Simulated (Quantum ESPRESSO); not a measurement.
## Band-structure run of RuSi (part 3 of 3)

The same run, continued: RuSi (P2₁3, 8 atoms in the cell); Kohn-Sham DFT of a periodic cell, r2SCAN, SG15 PBE 1.2, no spin polarisation (Quantum ESPRESSO 7.5); cutoff 952.4 eV, 5×5×5 k-mesh, fermi-dirac of 0.05 eV. The structure derives from a Materials Project entry.

Geometry of the input (Å; fractional positions):
```
4.7086  0.0000  0.0000
0.0000  4.7086  0.0000
0.0000  0.0000  4.7086
Ru 0.1294  0.1294  0.1294
Ru 0.3706  0.8706  0.6294
Ru 0.6294  0.3706  0.8706
Ru 0.8706  0.6294  0.3706
Si 0.8376  0.8376  0.8376
Si 0.6624  0.1624  0.3376
Si 0.3376  0.6624  0.1624
Si 0.1624  0.3376  0.6624
```

Log, continued
```
   -57.1559 -57.1452 -57.1223 -57.1184 -26.3478 -26.3305 -26.2532 -26.2133
   -26.1932 -26.1699 -26.0632 -26.0172 -25.9468 -25.9304 -25.9098 -25.8958
     6.6923   7.7628   9.2340   9.7918  11.3371  11.7872  12.8984  13.1785
    13.4048  13.7041  14.2547  14.3348  14.5502  14.8801  14.9644  15.1811
    15.5999  15.6912  16.0970  16.4406  16.8340  16.9862  17.5532  17.7840
    18.6572  19.0265  20.4192  20.9449  21.2745  21.5858  22.5058  22.8534
    23.3556  24.2827  24.4476  24.6672

          k = 0.2000-0.2000-0.4000 (  6991 PWs)   bands (ev):

   -57.1559 -57.1452 -57.1222 -57.1184 -26.3478 -26.3305 -26.2532 -26.2133
   -26.1932 -26.1699 -26.0631 -26.0172 -25.9468 -25.9304 -25.9098 -25.8958
     6.6923   7.7628   9.2340   9.7918  11.3371  11.7872  12.8984  13.1785
    13.4048  13.7041  14.2547  14.3348  14.5502  14.8801  14.9644  15.1811
    15.5999  15.6912  16.0970  16.4406  16.8340  16.9862  17.5532  17.7840
    18.6573  19.0265  20.4192  20.9449  21.2745  21.5858  22.5058  22.8534
    23.3556  24.2826  24.4475  24.6669

          k = 0.2000-0.2000-0.2000 (  6953 PWs)   bands (ev):

   -57.1645 -57.1376 -57.1237 -57.1159 -26.3564 -26.3208 -26.2756 -26.2017
   -26.1769 -26.1510 -26.0922 -25.9766 -25.9631 -25.9386 -25.9196 -25.8972
     5.8993   8.4680   9.0190  10.1132  11.3873  12.0882  12.7290  13.0722
    13.3896  13.9977  14.2449  14.3540  14.4998  14.6192  14.7522  15.1312
    15.3115  15.8825  16.1784  16.8938  16.9947  17.3386  17.4536  18.0643
    18.6189  19.3112  20.1513  21.1434  21.2357  22.1577  22.2936  22.8350
    23.0974  23.3381  24.4863  24.6518

          k = 0.4000 0.0000 0.0000 (  6976 PWs)   bands (ev):

   -57.1609 -57.1469 -57.1181 -57.1158 -26.3572 -26.3471 -26.2379 -26.2013
   -26.1925 -26.1692 -26.0349 -25.9883 -25.9441 -25.9394 -25.9377 -25.9195
     6.1691   7.3667   9.6858  10.0357  11.5601  12.2032  13.0848  13.2919
    13.5142  13.6188  14.2156  14.4098  14.4367  14.5188  14.9910  15.0560
    15.5511  15.6432  15.9155  16.3132  17.1899  17.4280  18.0083  18.1696
    18.6227  18.7930  20.5445  21.0477  21.1162  21.5228  23.0358  23.3422
    23.5662  23.8109  24.2367  24.6428

          k = 0.4000 0.0000 0.2000 (  6947 PWs)   bands (ev):

   -57.1584 -57.1462 -57.1202 -57.1169 -26.3523 -26.3359 -26.2438 -26.2042
   -26.1953 -26.1755 -26.0537 -26.0064 -25.9485 -25.9334 -25.9197 -25.9013
     6.4355   7.5717   9.3305   9.8779  11.7005  12.0010  12.7734  13.1869
    13.5327  13.7669  14.1914  14.2802  14.4965  14.7018  14.9658  15.2842
    15.4944  15.7795  16.1288  16.3826  16.9402  17.0772  17.7623  18.0232
    18.6170  18.9950  20.4391  21.0303  21.4447  21.9439  22.4624  22.7369
    22.9890  23.1414  24.0132  25.4168

          k = 0.4000 0.0000 0.4000 (  6956 PWs)   bands (ev):

   -57.1523 -57.1470 -57.1223 -57.1201 -26.3349 -26.3219 -26.2516 -26.2287
   -26.1917 -26.1796 -26.0679 -26.0459 -25.9351 -25.9281 -25.8973 -25.8891
     7.1634   7.9045   8.6808   9.2259  12.0428  12.3135  12.3663  12.9552
    13.3440  13.6436  13.7957  14.0191  14.9209  15.1563  15.3856  15.4878
    15.7401  15.8112  16.0670  16.2324  16.5437  16.6976  17.4262  17.5284
    19.0223  19.2906  20.0465  20.4527  21.7830  22.0271  22.2792  22.4553
    23.2227  23.7423  24.2367  24.7205

          k = 0.4000 0.0000-0.4000 (  6956 PWs)   bands (ev):

   -57.1523 -57.1470 -57.1222 -57.1202 -26.3350 -26.3218 -26.2516 -26.2287
   -26.1917 -26.1796 -26.0678 -26.0459 -25.9351 -25.9281 -25.8973 -25.8891
     7.1634   7.9044   8.6808   9.2259  12.0428  12.3135  12.3663  12.9552
    13.3440  13.6436  13.7957  14.0191  14.9209  15.1563  15.3856  15.4878
    15.7401  15.8112  16.0670  16.2324  16.5437  16.6976  17.4262  17.5284
    19.0223  19.2906  20.0465  20.4527  21.7830  22.0271  22.2792  22.4553
    23.2226  23.7423  24.2367  24.7205

          k = 0.4000 0.0000-0.2000 (  6947 PWs)   bands (ev):

   -57.1584 -57.1462 -57.1202 -57.1169 -26.3523 -26.3359 -26.2438 -26.2042
   -26.1953 -26.1755 -26.0537 -26.0064 -25.9485 -25.9334 -25.9197 -25.9013
     6.4355   7.5717   9.3305   9.8779  11.7005  12.0010  12.7734  13.1869
    13.5327  13.7669  14.1914  14.2802  14.4965  14.7018  14.9658  15.2842
    15.4944  15.7795  16.1288  16.3826  16.9402  17.0772  17.7623  18.0232
    18.6170  18.9950  20.4391  21.0304  21.4447  21.9438  22.4624  22.7369
    22.9890  23.1414  24.0132  25.4168

          k = 0.4000 0.2000 0.0000 (  6947 PWs)   bands (ev):

   -57.1584 -57.1462 -57.1202 -57.1169 -26.3523 -26.3359 -26.2439 -26.2046
   -26.1949 -26.1754 -26.0539 -26.0066 -25.9483 -25.9332 -25.9199 -25.9015
     6.4350   7.5696   9.3379   9.8830  11.7131  12.0215  12.8158  12.9734
    13.5260  13.6236  14.2453  14.3902  14.6701  14.8711  15.0007  15.2249
    15.4425  15.7926  15.9703  16.3291  17.0257  17.0929  17.7377  17.9963
    18.6032  18.9514  20.4169  20.9106  21.5747  22.0001  22.4008  22.7226
    23.2137  23.5182  23.7265  25.0390

          k = 0.4000 0.2000 0.2000 (  6991 PWs)   bands (ev):

   -57.1559 -57.1452 -57.1223 -57.1184 -26.3478 -26.3305 -26.2532 -26.2133
   -26.1932 -26.1699 -26.0631 -26.0172 -25.9468 -25.9304 -25.9098 -25.8958
     6.6923   7.7628   9.2340   9.7919  11.3371  11.7872  12.8984  13.1785
    13.4048  13.7041  14.2547  14.3348  14.5502  14.8801  14.9644  15.1811
    15.5999  15.6912  16.0970  16.4406  16.8340  16.9862  17.5532  17.7840
    18.6573  19.0265  20.4192  20.9449  21.2745  21.5858  22.5058  22.8534
    23.3556  24.2827  24.4476  24.6670

          k = 0.4000 0.2000 0.4000 (  6992 PWs)   bands (ev):

   -57.1499 -57.1449 -57.1247 -57.1222 -26.3345 -26.3228 -26.2654 -26.2445
   -26.1771 -26.1613 -26.0707 -26.0471 -25.9347 -25.9256 -25.8978 -25.8911
     7.3883   8.0694   8.8200   9.3030  11.4019  11.7225  12.6637  12.9715
    13.4797  13.6434  13.9917  14.1183  14.7144  14.8918  15.0037  15.1614
    15.7047  16.0170  16.1891  16.4955  16.5713  16.7709  17.3296  17.4011
    18.8957  19.1117  20.0045  20.2932  21.5846  21.8284  22.9780  23.4811
    23.7266  23.7903  24.5154  24.9706

          k = 0.4000 0.2000-0.4000 (  6992 PWs)   bands (ev):

   -57.1498 -57.1449 -57.1247 -57.1223 -26.3346 -26.3228 -26.2654 -26.2445
   -26.1771 -26.1613 -26.0707 -26.0471 -25.9347 -25.9255 -25.8978 -25.8911
     7.3883   8.0694   8.8200   9.3030  11.4019  11.7225  12.6637  12.9715
    13.4797  13.6434  13.9917  14.1183  14.7144  14.8918  15.0037  15.1614
    15.7047  16.0170  16.1891  16.4954  16.5713  16.7709  17.3296  17.4011
    18.8957  19.1117  20.0045  20.2932  21.5846  21.8284  22.9780  23.4811
    23.7266  23.7903  24.5154  24.9706

          k = 0.4000 0.2000-0.2000 (  6991 PWs)   bands (ev):

   -57.1559 -57.1452 -57.1222 -57.1184 -26.3478 -26.3305 -26.2532 -26.2133
   -26.1932 -26.1699 -26.0631 -26.0172 -25.9468 -25.9304 -25.9098 -25.8958
     6.6923   7.7628   9.2340   9.7918  11.3371  11.7872  12.8984  13.1785
    13.4048  13.7041  14.2547  14.3348  14.5502  14.8801  14.9644  15.1811
    15.5999  15.6912  16.0970  16.4406  16.8340  16.9862  17.5532  17.7840
    18.6573  19.0265  20.4192  20.9449  21.2745  21.5858  22.5058  22.8534
    23.3556  24.2826  24.4475  24.6669

          k = 0.4000 0.4000 0.0000 (  6956 PWs)   bands (ev):

   -57.1523 -57.1470 -57.1222 -57.1202 -26.3350 -26.3218 -26.2516 -26.2287
   -26.1916 -26.1796 -26.0678 -26.0459 -25.9351 -25.9281 -25.8973 -25.8891
     7.1634   7.9044   8.6808   9.2259  12.0428  12.3135  12.3663  12.9552
    13.3440  13.6436  13.7957  14.0191  14.9209  15.1563  15.3856  15.4878
    15.7401  15.8112  16.0670  16.2324  16.5437  16.6976  17.4262  17.5284
    19.0223  19.2906  20.0465  20.4527  21.7830  22.0271  22.2792  22.4553
    23.2226  23.7423  24.2367  24.7205

          k = 0.4000 0.4000 0.2000 (  6992 PWs)   bands (ev):

   -57.1498 -57.1449 -57.1247 -57.1223 -26.3346 -26.3228 -26.2654 -26.2445
   -26.1771 -26.1613 -26.0707 -26.0471 -25.9347 -25.9255 -25.8978 -25.8911
     7.3883   8.0694   8.8200   9.3030  11.4019  11.7225  12.6637  12.9715
    13.4797  13.6434  13.9917  14.1183  14.7144  14.8918  15.0037  15.1614
    15.7047  16.0170  16.1891  16.4954  16.5714  16.7709  17.3296  17.4011
    18.8957  19.1117  20.0045  20.2932  21.5846  21.8284  22.9780  23.4811
    23.7266  23.7903  24.5154  24.9707

          k = 0.4000 0.4000 0.4000 (  6959 PWs)   bands (ev):

   -57.1439 -57.1409 -57.1295 -57.1275 -26.3275 -26.3192 -26.2886 -26.2763
   -26.1442 -26.1294 -26.0812 -26.0636 -25.9265 -25.9183 -25.9027 -25.8965
     7.9747   8.4118   8.8717   9.1811  11.1714  11.3874  12.3831  12.5620
    13.6710  13.7785  13.9216  14.1123  14.2721  14.4502  14.4895  14.5599
    16.1262  16.4307  16.5835  16.7801  16.9285  16.9492  17.1076  17.1504
    18.8556  18.9527  19.6128  19.7443  21.9100  22.2018  23.1860  24.0184
    24.1140  24.4260  24.4613  24.8760

          k = 0.4000 0.4000-0.4000 (  6959 PWs)   bands (ev):

   -57.1438 -57.1409 -57.1295 -57.1275 -26.3275 -26.3192 -26.2886 -26.2763
   -26.1442 -26.1294 -26.0812 -26.0636 -25.9265 -25.9183 -25.9027 -25.8965
     7.9747   8.4118   8.8717   9.1811  11.1714  11.3874  12.3831  12.5620
    13.6709  13.7785  13.9216  14.1123  14.2721  14.4502  14.4895  14.5599
    16.1262  16.4307  16.5835  16.7801  16.9285  16.9492  17.1076  17.1504
    18.8556  18.9527  19.6128  19.7443  21.9100  22.2018  23.1860  24.0184
    24.1140  24.4260  24.4613  24.8760

          k = 0.4000 0.4000-0.2000 (  6992 PWs)   bands (ev):

   -57.1498 -57.1449 -57.1247 -57.1223 -26.3346 -26.3228 -26.2654 -26.2445
   -26.1771 -26.1613 -26.0707 -26.0471 -25.9347 -25.9255 -25.8978 -25.8911
     7.3883   8.0694   8.8200   9.3030  11.4019  11.7225  12.6637  12.9715
    13.4797  13.6434  13.9917  14.1183  14.7144  14.8918  15.0037  15.1614
    15.7047  16.0170  16.1891  16.4955  16.5714  16.7709  17.3296  17.4011
    18.8957  19.1117  20.0045  20.2932  21.5846  21.8284  22.9780  23.4811
    23.7266  23.7903  24.5154  24.9706

          k = 0.4000-0.4000 0.0000 (  6956 PWs)   bands (ev):

   -57.1523 -57.1470 -57.1223 -57.1201 -26.3349 -26.3219 -26.2515 -26.2287
   -26.1917 -26.1796 -26.0679 -26.0459 -25.9351 -25.9281 -25.8973 -25.8891
     7.1634   7.9044   8.6808   9.2259  12.0428  12.3135  12.3663  12.9552
    13.3440  13.6436  13.7957  14.0191  14.9208  15.1563  15.3856  15.4878
    15.7401  15.8112  16.0670  16.2324  16.5437  16.6976  17.4262  17.5284
    19.0223  19.2906  20.0465  20.4527  21.7830  22.0271  22.2792  22.4553
    23.2227  23.7423  24.2367  24.7205

          k = 0.4000-0.4000 0.2000 (  6992 PWs)   bands (ev):

   -57.1499 -57.1449 -57.1247 -57.1222 -26.3345 -26.3228 -26.2654 -26.2445
   -26.1771 -26.1612 -26.0707 -26.0471 -25.9347 -25.9256 -25.8978 -25.8911
     7.3883   8.0694   8.8200   9.3030  11.4019  11.7225  12.6637  12.9715
    13.4797  13.6434  13.9917  14.1183  14.7144  14.8918  15.0037  15.1614
    15.7047  16.0170  16.1891  16.4954  16.5713  16.7709  17.3296  17.4011
    18.8957  19.1117  20.0045  20.2932  21.5846  21.8284  22.9780  23.4811
    23.7266  23.7903  24.5154  24.9709

          k = 0.4000-0.4000 0.4000 (  6959 PWs)   bands (ev):

   -57.1439 -57.1408 -57.1296 -57.1274 -26.3275 -26.3192 -26.2886 -26.2763
   -26.1442 -26.1294 -26.0812 -26.0636 -25.9265 -25.9184 -25.9027 -25.8965
     7.9747   8.4118   8.8717   9.1811  11.1714  11.3874  12.3831  12.5620
    13.6709  13.7785  13.9216  14.1123  14.2721  14.4502  14.4895  14.5599
    16.1262  16.4307  16.5835  16.7801  16.9285  16.9492  17.1076  17.1504
    18.8555  18.9527  19.6128  19.7443  21.9100  22.2018  23.1860  24.0184
    24.1140  24.4260  24.4613  24.8760

          k = 0.4000-0.4000-0.4000 (  6959 PWs)   bands (ev):

   -57.1439 -57.1409 -57.1295 -57.1275 -26.3275 -26.3192 -26.2886 -26.2763
   -26.1442 -26.1294 -26.0812 -26.0636 -25.9265 -25.9183 -25.9027 -25.8965
     7.9747   8.4118   8.8717   9.1811  11.1714  11.3874  12.3831  12.5620
    13.6709  13.7785  13.9216  14.1123  14.2721  14.4502  14.4895  14.5599
    16.1262  16.4307  16.5835  16.7801  16.9285  16.9492  17.1076  17.1504
    18.8556  18.9527  19.6128  19.7443  21.9100  22.2018  23.1860  24.0184
    24.1140  24.4260  24.4613  24.8762

          k = 0.4000-0.4000-0.2000 (  6992 PWs)   bands (ev):

   -57.1499 -57.1449 -57.1247 -57.1222 -26.3345 -26.3228 -26.2654 -26.2445
   -26.1771 -26.1613 -26.0707 -26.0471 -25.9347 -25.9256 -25.8978 -25.8911
     7.3883   8.0694   8.8200   9.3030  11.4019  11.7225  12.6637  12.9715
    13.4797  13.6434  13.9917  14.1183  14.7144  14.8918  15.0037  15.1614
    15.7047  16.0170  16.1891  16.4955  16.5713  16.7709  17.3296  17.4011
    18.8957  19.1117  20.0045  20.2932  21.5846  21.8284  22.9780  23.4811
    23.7265  23.7903  24.5154  24.9708

          k = 0.4000-0.2000 0.0000 (  6947 PWs)   bands (ev):

   -57.1584 -57.1462 -57.1202 -57.1169 -26.3522 -26.3359 -26.2439 -26.2046
   -26.1949 -26.1754 -26.0539 -26.0065 -25.9483 -25.9332 -25.9199 -25.9015
     6.4350   7.5696   9.3379   9.8830  11.7131  12.0215  12.8158  12.9735
    13.5260  13.6236  14.2453  14.3902  14.6700  14.8711  15.0007  15.2249
    15.4425  15.7926  15.9703  16.3291  17.0257  17.0929  17.7377  17.9963
    18.6032  18.9514  20.4169  20.9106  21.5747  22.0001  22.4008  22.7226
    23.2137  23.5182  23.7265  25.0390

          k = 0.4000-0.2000 0.2000 (  6991 PWs)   bands (ev):

   -57.1559 -57.1452 -57.1223 -57.1184 -26.3478 -26.3305 -26.2532 -26.2133
   -26.1932 -26.1699 -26.0632 -26.0172 -25.9468 -25.9304 -25.9098 -25.8958
     6.6923   7.7628   9.2340   9.7919  11.3371  11.7872  12.8984  13.1785
    13.4048  13.7041  14.2547  14.3348  14.5502  14.8801  14.9644  15.1811
    15.5999  15.6912  16.0970  16.4406  16.8340  16.9862  17.5532  17.7840
    18.6573  19.0265  20.4192  20.9449  21.2745  21.5858  22.5058  22.8534
    23.3556  24.2826  24.4475  24.6669

          k = 0.4000-0.2000 0.4000 (  6992 PWs)   bands (ev):

   -57.1499 -57.1449 -57.1247 -57.1222 -26.3345 -26.3228 -26.2654 -26.2445
   -26.1771 -26.1612 -26.0707 -26.0471 -25.9347 -25.9256 -25.8978 -25.8911
     7.3883   8.0694   8.8200   9.3030  11.4019  11.7225  12.6637  12.9715
    13.4797  13.6434  13.9917  14.1183  14.7144  14.8918  15.0037  15.1614
    15.7047  16.0170  16.1891  16.4955  16.5713  16.7709  17.3296  17.4011
    18.8957  19.1117  20.0045  20.2932  21.5846  21.8284  22.9780  23.4811
    23.7265  23.7903  24.5154  24.9707

          k = 0.4000-0.2000-0.4000 (  6992 PWs)   bands (ev):

   -57.1498 -57.1449 -57.1247 -57.1223 -26.3346 -26.3228 -26.2654 -26.2445
   -26.1771 -26.1613 -26.0707 -26.0471 -25.9347 -25.9255 -25.8978 -25.8911
     7.3883   8.0694   8.8200   9.3030  11.4019  11.7225  12.6637  12.9715
    13.4797  13.6434  13.9917  14.1183  14.7144  14.8918  15.0037  15.1614
    15.7047  16.0170  16.1891  16.4954  16.5713  16.7709  17.3296  17.4011
    18.8957  19.1117  20.0045  20.2932  21.5846  21.8284  22.9780  23.4811
    23.7266  23.7903  24.5155  24.9710

          k = 0.4000-0.2000-0.2000 (  6991 PWs)   bands (ev):

   -57.1559 -57.1452 -57.1223 -57.1184 -26.3478 -26.3305 -26.2532 -26.2133
   -26.1932 -26.1699 -26.0631 -26.0172 -25.9468 -25.9304 -25.9098 -25.8958
     6.6923   7.7628   9.2340   9.7918  11.3371  11.7872  12.8984  13.1785
    13.4048  13.7041  14.2547  14.3348  14.5502  14.8801  14.9644  15.1811
    15.5999  15.6912  16.0970  16.4406  16.8340  16.9862  17.5532  17.7840
    18.6573  19.0265  20.4192  20.9449  21.2745  21.5858  22.5058  22.8534
    23.3556  24.2826  24.4475  24.6669

     the Fermi energy is    18.3967 ev

!    total energy              =    -786.45851922 Ry
     estimated scf accuracy    <          9.4E-09 Ry
     smearing contrib. (-TS)   =      -0.00040222 Ry
     internal energy E=F+TS    =    -786.45811700 Ry

     The total energy is F=E-TS. E is the sum of the following terms:
     one-electron contribution =    -253.52712130 Ry
     hartree contribution      =     172.90800475 Ry
     xc contribution           =     -89.91118972 Ry
     ewald contribution        =    -615.92781073 Ry

     convergence has been achieved in  12 iterations

     Forces acting on atoms (cartesian axes, Ry/au):

     atom    1 type  1   force =    -0.00137709   -0.00137830   -0.00137123
     atom    2 type  1   force =     0.00139436    0.00139468   -0.00139311
     atom    3 type  1   force =    -0.00139047    0.00136951    0.00138969
     atom    4 type  1   force =     0.00137464   -0.00138487    0.00137475
     atom    5 type  2   force =    -0.00055892   -0.00055905   -0.00055889
     atom    6 type  2   force =     0.00055815    0.00055875   -0.00055835
     atom    7 type  2   force =    -0.00055872    0.00055780    0.00055910
     atom    8 type  2   force =     0.00055806   -0.00055853    0.00055804

     Total force =     0.005166     Total SCF correction =     0.000156

     Computing stress (Cartesian axis) and pressure

          total   stress  (Ry/bohr**3)                   (kbar)     P=       -5.19
  -0.00003525   0.00000000   0.00000001           -5.19        0.00        0.00
   0.00000000  -0.00003525   0.00000000            0.00       -5.19        0.00
   0.00000001   0.00000000  -0.00003526            0.00        0.00       -5.19

=------------------------------------------------------------------------------=
   JOB DONE.
=------------------------------------------------------------------------------=
```

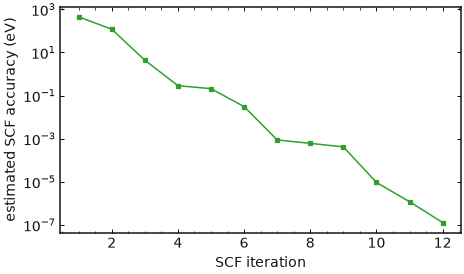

Figure 1. Convergence of the self-consistent field: estimated SCF accuracy against the iteration. The field takes 12 iterations in all.

Key numbers

```tsv
quantity	value
outcome	converged
space group (tolerance 0.01 Å)	P2₁3 (198)
electrons treated	80
free energy	−10700.3133 eV
Fermi energy	18.397 eV
gap on the k-point mesh	0.34 eV
gap on the band path	0.30 eV
pressure	−0.52 GPa
largest force (length of the vector)	0.062 eV/Å
wall time	17 min (CPU time 34 min)
peak memory	0.62 GiB
```

Further notes kept with the run: potentials made for another functional. Points of doubt noted for this run: potentials made for another functional.

Hardware: 2 MPI ranks of Intel Xeon Platinum 8259CL (Skylake/Cascade Lake). The host was shared with other jobs.
